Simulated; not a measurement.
## Geometry relaxation of HfTe₃ (part 1 of 3)

The run: geometry relaxation of HfTe₃ (P2₁/m, 8 atoms in the cell). Method and program: DFT PBE+D3(BJ), scalar-relativistic, plane waves, PAW, no spin polarisation.

The structure derives from a Materials Project entry. Figures and captions count atoms from 1; the log counts them from 0 in places.

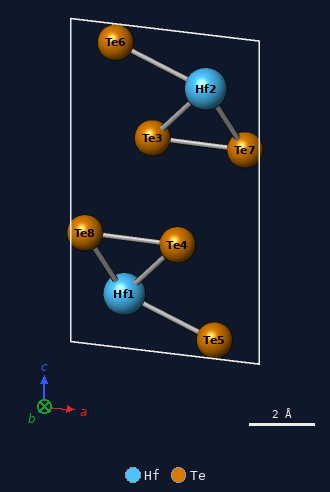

**Figure 1.** The structure as given in the input (ball-and-stick view of the cell of the calculation, along the b axis; atoms are numbered from 1 in the order of the input).

## Summary

| quantity | value |
| --- | --- |
| outcome | converged |
| space group (tolerance 0.01 Å) | P2₁/m (11) |
| electrons treated | 148 |
| free energy | −73331.1518 eV |
| Fermi energy | 12.141 eV |
| gap on the k-point mesh | none (metallic) |
| pressure | 0.00 GPa |
| final volume | 222.40 Å³ |
| largest force (length of the vector) at the end | 0.001 eV/Å |
| final cell | a = 5.868 Å, b = 3.832 Å, c = 9.985 Å, α = 90.00°, β = 97.92°, γ = 90.00° |
| hardware | 4 threads of Intel Xeon (Sapphire Rapids), 192 GiB of memory available, shared host |
| wall time | 4 min (CPU time 15 min) |
| peak memory | 1.6 GiB |

## Notes

Spin–orbit coupling is left out, which matters for Hf.

## Input file
```yaml
crystal:
  lattice:
    - [5.9103285214, 0.0, 0.0628871401]
    - [0.0, 3.7466713944, 0.0]
    - [-1.3012627218, 0.0, 9.9634962424]
  atoms:
    - { symbol: Hf, position: [0.2843686372, 0.75, 0.167660694] }
    - { symbol: Hf, position: [0.7156313628, 0.25, 0.832339306] }
    - { symbol: Te, position: [0.4338656444, 0.75, 0.660825136] }
    - { symbol: Te, position: [0.5661343556, 0.25, 0.339174864] }
    - { symbol: Te, position: [0.7622206854, 0.75, 0.0575632181] }
    - { symbol: Te, position: [0.2377793146, 0.25, 0.9424367819] }
    - { symbol: Te, position: [0.9241544484, 0.75, 0.657985879] }
    - { symbol: Te, position: [0.0758455516, 0.25, 0.342014121] }
basis:
  ecutwfc: 420
kpoints:
  mp_grid: { grid: [6, 10, 4] }
hamiltonian:
  xc: pbe
  dispersion: d3bj
scf:
  occupations: { method: gaussian, width: 0.1 }
output:
  forces: true
  stress: true
  eigenvalues: true
  write_density: true
  write_potential: true
  elf: true
  volumetric_format: npy
relax:
  adjacent_minimum: "off"
  f_tol: 0.005
  max_steps: 80
  cell: { stress_tol: 0.05 }
```

Run as:
```bash
dft run input.yaml --threads 4 --pin off --max-ram 10240MiB --backend cpu --events-out ev --progress --plain --runs-dir out
```

## Log
```
Engine: dft, x86_64-unknown-linux-gnu
Pseudopotentials: kind: paw
Pseudopotential: Hf, paw, valence charge 26, recommended cutoff 420 eV (normal), Hf.paw
Pseudopotential: Te, paw, valence charge 16, recommended cutoff 420 eV (normal), Te.paw
Functional definition: PBE
  parameter kappa = 0.804
  parameter beta = 0.06672455060314922
  exchange = pbe_x(kappa = kappa, mu = beta*pi^2/3)
  correlation = pbe_c(beta = beta)
Crystal: 8 atoms, lattice volume = 220.939 Å³
Basis set: ecut = 420 eV, 4325 PW (Γ), exchange–correlation on 80×54×144 points (8 copies of the dense FFT grid, shifted against one another)
Bands: 89, of which v1, the nominal top of the filled ones, is band 74 counted from 1 (73 counted from 0)
Symmetry: 4 space group operations
Space group: P21/m (ITA 11), of the structure as read, at distance tolerance 6.0e-5 Å
k-points: 84 of 240
Non-local potential: Hf, projectors of the file, l = 0: 3, l = 1: 2, l = 2: 2, l = 3: 3
Non-local potential: Te, projectors of the file, l = 0: 2, l = 1: 2, l = 2: 2, l = 3: 2
PAW form: soft (Blöchl's): semilocal exchange-correlation on the pseudo side does not see the compensation charge
PAW one-centre angular grid: Hf, 590 points (default); XC on 64 Gauss nodes
PAW one-centre angular grid: Te, 590 points (default); XC on 64 Gauss nodes
Initial density: superposition of atomic densities (neutral atoms: chi_scale 0, normalization atom), corrected by the library's trained network
Initial wavefunctions: pseudopotential atomic-orbital guess
Functional: x = pbe(κ = 0.804, μ = 0.2195149727645171), c = pbe(β = 0.06672455060314922)
SCF iter   1: F=—  HF=-73331.121763 eV  |F-HF|=—  |Δ(HF+E_count)|=         —  Δρ=2.88e-3  dr2=5.47e-2  ethr=1.77e-3  ⟨swp⟩=6.1  Hψ=27134  notcnv=0  defer=49
preconditioner: auto → Kerker (q_TF=auto, 2.552 Å⁻¹)  [metal: Δε(μ)=0.005 eV  Ē_g=11.103 eV  σ=0.100 eV  W_gap=0.03  n_scr=64 (ndim 8)  ℏωp=21.2 eV  f_vac=0.010  D(μ)=2.36/eV (n_scr^D=10)]
SCF iter   2: F=—  HF=-73331.122335 eV  |F-HF|=—  |Δ(HF+E_count)|=   5.72e-4  Δρ=1.80e-3  dr2=2.47e-2  ethr=3.70e-5  ⟨swp⟩=2.0  Hψ=9828  notcnv=0  defer=68
SCF iter   3: F=—  HF=-73331.122237 eV  |F-HF|=—  |Δ(HF+E_count)|=   9.77e-5  Δρ=4.41e-4  dr2=2.98e-3  ethr=1.67e-5  ⟨swp⟩=2.0  Hψ=8028  notcnv=0  defer=68
SCF iter   4: F=—  HF=-73331.121823 eV  |F-HF|=—  |Δ(HF+E_count)|=   4.14e-4  Δρ=3.10e-4  dr2=6.85e-4  ethr=2.01e-6  ⟨swp⟩=2.0  Hψ=9751  notcnv=0  defer=68
SCF iter   5: F=—  HF=-73331.121727 eV  |F-HF|=—  |Δ(HF+E_count)|=   9.64e-5  Δρ=2.06e-4  dr2=3.24e-4  ethr=4.63e-7  ⟨swp⟩=2.0  Hψ=8673  notcnv=0  defer=68
SCF iter   6: F=—  HF=-73331.121720 eV  |F-HF|=—  |Δ(HF+E_count)|=   6.71e-6  Δρ=5.52e-5  dr2=2.38e-5  ethr=2.19e-7  ⟨swp⟩=2.0  Hψ=7970  notcnv=0  defer=68
SCF iter   7: F=—  HF=-73331.121654 eV  |F-HF|=—  |Δ(HF+E_count)|=   6.57e-5  Δρ=2.16e-5  dr2=3.74e-6  ethr=1.61e-8  ⟨swp⟩=2.0  Hψ=8506  notcnv=0  defer=68
SCF iter   8: F=—  HF=-73331.121654 eV  |F-HF|=—  |Δ(HF+E_count)|=   5.44e-8  Δρ=7.83e-6  dr2=4.79e-7  ethr=2.53e-9  ⟨swp⟩=2.0  Hψ=9008  notcnv=0  defer=68
SCF iter   9: F=-73331.121654 eV  HF=-73331.121654 eV  |F-HF|=2.99e-8  |Δ(HF+E_count)|=   2.01e-8  Δρ=2.86e-6  dr2=3.71e-8  ethr=6.76e-11  ⟨swp⟩=15.1  Hψ=57783  notcnv=0
SCF 1 converged in 9 iterations: F = -73331.121654 eV  dr2 = 3.71e-8
  greatest PAW one-centre occupation: 0.998 electrons in one spin orbital (limit 2), on the Hf atom at site 1 (counted from 0), in its partial waves of l = 3
relax step   1: F+E_penalty+E_count = -73331.12165427 eV  Δ(F+E_penalty+E_count) = +0.000e0 eV  max|allowed force component| = 9.182e-2 eV/Å  Δτ_max = 0.0000 Å  P = -0.064 GPa  Ω = 220.939 Å³  (9 SCF iters, dr2 threshold 1.00e-7 eV, accepted)
Crystal: 8 atoms, lattice volume = 227.210 Å³
Basis set: ecut = 420 eV, 4457 PW (Γ), exchange–correlation on 80×54×144 points (8 copies of the dense FFT grid, shifted against one another)
Initial density: handed on by an earlier stage of this run
Initial wavefunctions: those handed on with the density
iter 1 solved again at ethr=4.36e-4 eV; its pass at ethr=3.10e-3 eV (dr2=6.45e-1 eV) is discarded
SCF iter   1: F=—  HF=-73331.189795 eV  |F-HF|=—  |Δ(HF+E_count)|=         —  Δρ=6.95e-3  dr2=6.51e-1  ethr=4.36e-4  ⟨swp⟩=1.6  Hψ=33062  notcnv=0
preconditioner: auto → LDOS  [metal: Δε(μ)=0.006 eV  Ē_g=11.108 eV  σ=0.100 eV  W_gap=0.03  n_scr=64 (ndim 8)  ℏωp=20.9 eV  f_vac=0.030  D(μ)=2.59/eV (n_scr^D=10)  β→1.0]
SCF iter   2: F=—  HF=-73331.244447 eV  |F-HF|=—  |Δ(HF+E_count)|=   5.47e-2  Δρ=8.86e-3  dr2=8.60e-1  ethr=4.36e-4  ⟨swp⟩=3.8  Hψ=16048  notcnv=0
SCF iter   3: F=—  HF=-73331.110914 eV  |F-HF|=—  |Δ(HF+E_count)|=   1.34e-1  Δρ=2.36e-3  dr2=4.95e-2  ethr=4.36e-4  ⟨swp⟩=2.2  Hψ=9390  notcnv=0  defer=542
SCF iter   4: F=—  HF=-73331.103383 eV  |F-HF|=—  |Δ(HF+E_count)|=   7.53e-3  Δρ=6.09e-4  dr2=1.28e-3  ethr=3.34e-5  ⟨swp⟩=2.9  Hψ=12883  notcnv=0  defer=542
SCF iter   5: F=—  HF=-73331.102846 eV  |F-HF|=—  |Δ(HF+E_count)|=   5.37e-4  Δρ=1.21e-4  dr2=2.74e-5  ethr=8.66e-7  ⟨swp⟩=2.0  Hψ=13102  notcnv=0  defer=542
SCF iter   6: F=—  HF=-73331.102750 eV  |F-HF|=—  |Δ(HF+E_count)|=   9.54e-5  Δρ=4.29e-5  dr2=4.65e-6  ethr=1.85e-8  ⟨swp⟩=2.0  Hψ=13249  notcnv=0  defer=542
SCF iter   7: F=-73331.102750 eV  HF=-73331.102751 eV  |F-HF|=4.04e-7  |Δ(HF+E_count)|=   4.45e-7  Δρ=1.48e-5  dr2=6.82e-7  ethr=5.41e-10  ⟨swp⟩=16.4  Hψ=79370  notcnv=0
SCF 2 converged in 7 iterations: F = -73331.102750 eV  dr2 = 6.82e-7
relax step   2: F+E_penalty+E_count = -73331.10275017 eV  Δ(F+E_penalty+E_count) = +1.890e-2 eV  max|allowed force component| = 2.833e-1 eV/Å  Δτ_max = 0.0861 Å  P = +0.299 GPa  Ω = 227.210 Å³  energy of the carried Pulay correction = -1.221e-3 eV  (7 SCF iters, dr2 threshold 8.00e-7 eV, rejected (line search))
Crystal: 8 atoms, lattice volume = 222.531 Å³
Basis set: ecut = 420 eV, 4355 PW (Γ), exchange–correlation on 80×54×144 points (8 copies of the dense FFT grid, shifted against one another)
iter 1 solved again at ethr=1.84e-4 eV; its pass at ethr=3.10e-3 eV (dr2=2.72e-1 eV) is discarded
SCF iter   1: F=—  HF=-73331.186560 eV  |F-HF|=—  |Δ(HF+E_count)|=         —  Δρ=5.03e-3  dr2=2.74e-1  ethr=1.84e-4  ⟨swp⟩=1.7  Hψ=36267  notcnv=0
preconditioner: auto → Kerker (q_TF=auto, 2.549 Å⁻¹)  [metal: Δε(μ)=0.008 eV  Ē_g=11.131 eV  σ=0.100 eV  W_gap=0.05  n_scr=64 (ndim 8)  ℏωp=21.1 eV  f_vac=0.010  D(μ)=3.00/eV (n_scr^D=12)]
SCF iter   2: F=—  HF=-73331.160633 eV  |F-HF|=—  |Δ(HF+E_count)|=   2.59e-2  Δρ=2.53e-3  dr2=9.56e-2  ethr=1.84e-4  ⟨swp⟩=1.0  Hψ=7476  notcnv=0
SCF iter   3: F=—  HF=-73331.151310 eV  |F-HF|=—  |Δ(HF+E_count)|=   9.32e-3  Δρ=7.86e-4  dr2=1.24e-2  ethr=6.46e-5  ⟨swp⟩=2.0  Hψ=10124  notcnv=0
SCF iter   4: F=—  HF=-73331.149376 eV  |F-HF|=—  |Δ(HF+E_count)|=   1.93e-3  Δρ=6.10e-4  dr2=4.36e-3  ethr=8.36e-6  ⟨swp⟩=2.0  Hψ=9576  notcnv=0
SCF iter   5: F=—  HF=-73331.148677 eV  |F-HF|=—  |Δ(HF+E_count)|=   7.00e-4  Δρ=2.91e-4  dr2=8.88e-4  ethr=2.94e-6  ⟨swp⟩=2.0  Hψ=10436  notcnv=0
SCF iter   6: F=—  HF=-73331.148614 eV  |F-HF|=—  |Δ(HF+E_count)|=   6.30e-5  Δρ=1.22e-4  dr2=1.13e-4  ethr=6.00e-7  ⟨swp⟩=2.0  Hψ=8224  notcnv=0
SCF iter   7: F=—  HF=-73331.148606 eV  |F-HF|=—  |Δ(HF+E_count)|=   8.04e-6  Δρ=3.07e-5  dr2=3.82e-6  ethr=7.64e-8  ⟨swp⟩=2.0  Hψ=9051  notcnv=0
SCF iter   8: F=—  HF=-73331.148528 eV  |F-HF|=—  |Δ(HF+E_count)|=   7.73e-5  Δρ=1.42e-5  dr2=7.10e-7  ethr=2.58e-9  ⟨swp⟩=2.0  Hψ=13695  notcnv=0
SCF iter   9: F=—  HF=-73331.148528 eV  |F-HF|=—  |Δ(HF+E_count)|=   1.14e-7  Δρ=4.95e-6  dr2=8.73e-8  ethr=4.80e-10  ⟨swp⟩=2.0  Hψ=13528  notcnv=0
SCF iter  10: F=—  HF=-73331.148528 eV  |F-HF|=—  |Δ(HF+E_count)|=   2.07e-8  Δρ=1.83e-6  dr2=1.20e-8  ethr=5.90e-11  ⟨swp⟩=2.0  Hψ=13535  notcnv=0
SCF iter  11: F=—  HF=-73331.148528 eV  |F-HF|=—  |Δ(HF+E_count)|=  4.22e-10  Δρ=4.78e-7  dr2=8.75e-10  ethr=8.10e-12  ⟨swp⟩=2.0  Hψ=13697  notcnv=0
SCF iter  12: F=—  HF=-73331.148528 eV  |F-HF|=—  |Δ(HF+E_count)|=  3.49e-10  Δρ=1.64e-7  dr2=9.57e-11  ethr=1.00e-12  ⟨swp⟩=2.0  Hψ=8782  notcnv=0
SCF iter  13: F=-73331.148528 eV  HF=-73331.148528 eV  |F-HF|=5.82e-11  |Δ(HF+E_count)|=  4.37e-11  Δρ=6.54e-8  dr2=1.47e-11  ethr=1.00e-12  ⟨swp⟩=6.2  Hψ=35476  notcnv=0
SCF 3 converged in 13 iterations: F = -73331.148528 eV  dr2 = 1.47e-11
relax step   3: F+E_penalty+E_count = -73331.14852839 eV  Δ(F+E_penalty+E_count) = -2.687e-2 eV  max|allowed force component| = 4.133e-2 eV/Å  Δτ_max = 0.0287 Å  P = -0.046 GPa  Ω = 222.531 Å³  energy of the carried Pulay correction = -3.134e-4 eV  (13 SCF iters, accepted)
Crystal: 8 atoms, lattice volume = 222.506 Å³
Basis set: ecut = 420 eV, 4375 PW (Γ), exchange–correlation on 80×54×144 points (8 copies of the dense FFT grid, shifted against one another)
iter 1 solved again at ethr=3.11e-6 eV; its pass at ethr=3.10e-3 eV (dr2=4.61e-3 eV) is discarded
SCF iter   1: F=—  HF=-73331.151104 eV  |F-HF|=—  |Δ(HF+E_count)|=         —  Δρ=1.28e-3  dr2=4.89e-3  ethr=3.11e-6  ⟨swp⟩=2.4  Hψ=32137  notcnv=0
preconditioner: auto → LDOS  [metal: Δε(μ)=0.005 eV  Ē_g=11.119 eV  σ=0.100 eV  W_gap=0.03  n_scr=64 (ndim 8)  ℏωp=21.1 eV  f_vac=0.011  D(μ)=2.79/eV (n_scr^D=10)  β→1.0]
SCF iter   2: F=—  HF=-73331.151143 eV  |F-HF|=—  |Δ(HF+E_count)|=   3.94e-5  Δρ=8.45e-4  dr2=2.60e-3  ethr=3.11e-6  ⟨swp⟩=2.0  Hψ=13554  notcnv=0
SCF iter   3: F=—  HF=-73331.150407 eV  |F-HF|=—  |Δ(HF+E_count)|=   7.36e-4  Δρ=2.02e-4  dr2=1.63e-4  ethr=1.76e-6  ⟨swp⟩=2.0  Hψ=13534  notcnv=0
SCF iter   4: F=—  HF=-73331.150373 eV  |F-HF|=—  |Δ(HF+E_count)|=   3.35e-5  Δρ=5.21e-5  dr2=6.28e-6  ethr=1.10e-7  ⟨swp⟩=2.0  Hψ=12314  notcnv=0
SCF iter   5: F=—  HF=-73331.150276 eV  |F-HF|=—  |Δ(HF+E_count)|=   9.70e-5  Δρ=1.20e-5  dr2=1.88e-7  ethr=4.25e-9  ⟨swp⟩=2.0  Hψ=13546  notcnv=0
SCF iter   6: F=-73331.150276 eV  HF=-73331.150276 eV  |F-HF|=4.12e-9  |Δ(HF+E_count)|=   1.76e-7  Δρ=3.34e-6  dr2=2.46e-8  ethr=7.21e-11  ⟨swp⟩=11.2  Hψ=56458  notcnv=0
SCF 4 converged in 6 iterations: F = -73331.150276 eV  dr2 = 2.46e-8
relax step   4: F+E_penalty+E_count = -73331.15027649 eV  Δ(F+E_penalty+E_count) = -1.748e-3 eV  max|allowed force component| = 3.141e-2 eV/Å  Δτ_max = 0.0394 Å  P = +0.035 GPa  Ω = 222.506 Å³  energy of the carried Pulay correction = -3.085e-4 eV  (6 SCF iters, dr2 threshold 1.07e-7 eV, accepted)
Crystal: 8 atoms, lattice volume = 222.367 Å³
Basis set: ecut = 420 eV, 4369 PW (Γ), exchange–correlation on 80×54×144 points (8 copies of the dense FFT grid, shifted against one another)
iter 1 solved again at ethr=1.59e-6 eV; its pass at ethr=3.10e-3 eV (dr2=2.35e-3 eV) is discarded
SCF iter   1: F=—  HF=-73331.151921 eV  |F-HF|=—  |Δ(HF+E_count)|=         —  Δρ=8.94e-4  dr2=2.32e-3  ethr=1.59e-6  ⟨swp⟩=2.1  Hψ=31526  notcnv=0
preconditioner: auto → Kerker (q_TF=auto, 2.549 Å⁻¹)  [metal: Δε(μ)=0.014 eV  Ē_g=11.119 eV  σ=0.100 eV  W_gap=0.08  n_scr=64 (ndim 8)  ℏωp=21.1 eV  f_vac=0.010  D(μ)=2.80/eV (n_scr^D=10)]
SCF iter   2: F=—  HF=-73331.151558 eV  |F-HF|=—  |Δ(HF+E_count)|=   3.63e-4  Δρ=4.73e-4  dr2=8.09e-4  ethr=1.57e-6  ⟨swp⟩=1.0  Hψ=7476  notcnv=0
SCF iter   3: F=—  HF=-73331.151396 eV  |F-HF|=—  |Δ(HF+E_count)|=   1.62e-4  Δρ=8.60e-5  dr2=6.18e-5  ethr=5.46e-7  ⟨swp⟩=2.0  Hψ=8749  notcnv=0
SCF iter   4: F=—  HF=-73331.151368 eV  |F-HF|=—  |Δ(HF+E_count)|=   2.79e-5  Δρ=3.74e-5  dr2=7.36e-6  ethr=4.17e-8  ⟨swp⟩=2.6  Hψ=11782  notcnv=0
SCF iter   5: F=—  HF=-73331.151289 eV  |F-HF|=—  |Δ(HF+E_count)|=   7.90e-5  Δρ=2.58e-5  dr2=2.36e-6  ethr=4.97e-9  ⟨swp⟩=2.0  Hψ=13698  notcnv=0
SCF iter   6: F=—  HF=-73331.151287 eV  |F-HF|=—  |Δ(HF+E_count)|=   1.85e-6  Δρ=1.05e-5  dr2=4.22e-7  ethr=1.59e-9  ⟨swp⟩=2.0  Hψ=13692  notcnv=0
SCF iter   7: F=-73331.151287 eV  HF=-73331.151287 eV  |F-HF|=7.25e-9  |Δ(HF+E_count)|=   3.04e-8  Δρ=3.69e-6  dr2=4.47e-8  ethr=4.17e-11  ⟨swp⟩=8.1  Hψ=57787  notcnv=0
SCF 5 converged in 7 iterations: F = -73331.151287 eV  dr2 = 4.47e-8
relax step   5: F+E_penalty+E_count = -73331.15128686 eV  Δ(F+E_penalty+E_count) = -1.010e-3 eV  max|allowed force component| = 1.596e-2 eV/Å  Δτ_max = 0.0156 Å  P = +0.020 GPa  Ω = 222.367 Å³  energy of the carried Pulay correction = -2.812e-4 eV  (7 SCF iters, dr2 threshold 6.17e-8 eV, accepted)
```
